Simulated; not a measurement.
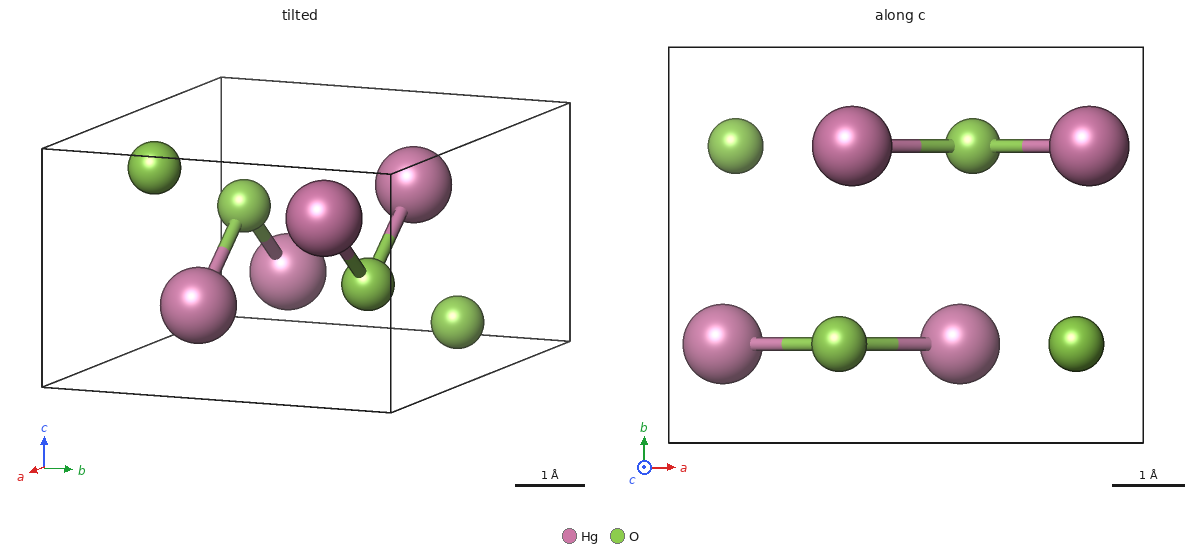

Structure drawing (ball-and-stick), viewed slightly off an axis and along the c axis. Atoms at the boundary of the conventional unit cell (the box) are drawn once for each face, edge or corner they touch. Cell: a = 6.62 Å, b = 5.53 Å, c = 3.53 Å, α = 90.00°, β = 90.00°, γ = 90.00°.

Provenance: a structure as deposited in the Crystallography Open Database, scaled to 100.4 % of the listed volume; not relaxed. It went into a calculation with the program.

> Describe the crystal.

It has the composition HgO. Its lattice is primitive orthorhombic, its space group Pnma (No. 62). The cell has 8 atoms, namely 4 Hg, 4 O. About every Hg there are two O in a linear arrangement at about 2.0 Å. O bonds to two Hg in a bent arrangement at about 2.0 Å. The bonds build HgO chains along [100].

Electronic-structure method: unnamed code, DFT, PAW plane waves, HSE06. Parameters: a basis cut at 420 eV, k-points on a 2×2×4 grid, Methfessel-Paxton smearing of 0.023 eV, no spin polarisation.

> Classify it as metallic or gapped, with the value.

A semiconductor at this level, with a gap of 2.34 eV on the k-mesh.

> List the Bader charges.

Hg +1.00 e; O -1.00 e.

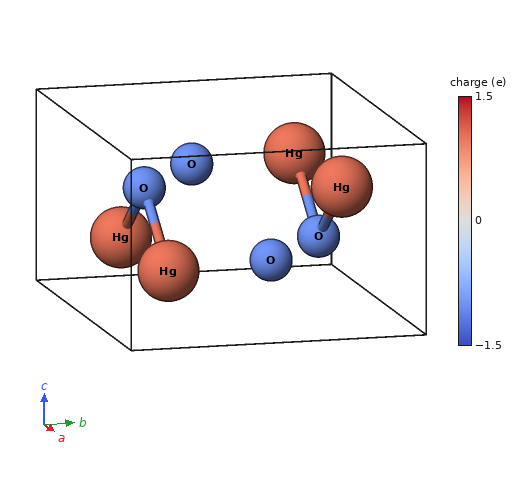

The atoms coloured by those charges. The run's cell of 8 atoms is drawn.

> Is the structure in equilibrium?

No. The largest force is 0.53 eV/Å, on O. The pressure is 0.1 GPa, close to zero. The stress isn't hydrostatic: its largest component is 2.3 GPa in size.

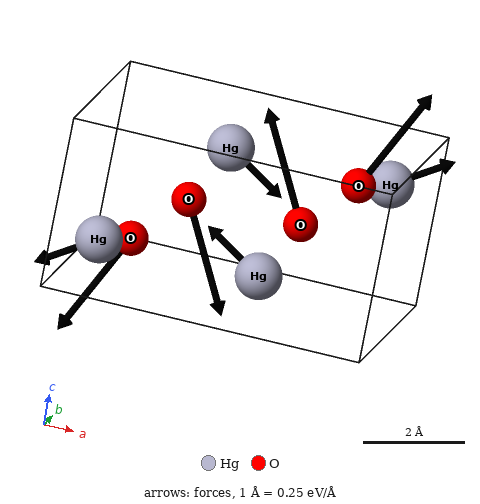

The forces as arrows. The run's cell of 8 atoms is drawn.

Time and hardware: the run behind this (8 atoms in its input) took 78 s of wall time on 2 threads (processor not recorded). The program was a development build.
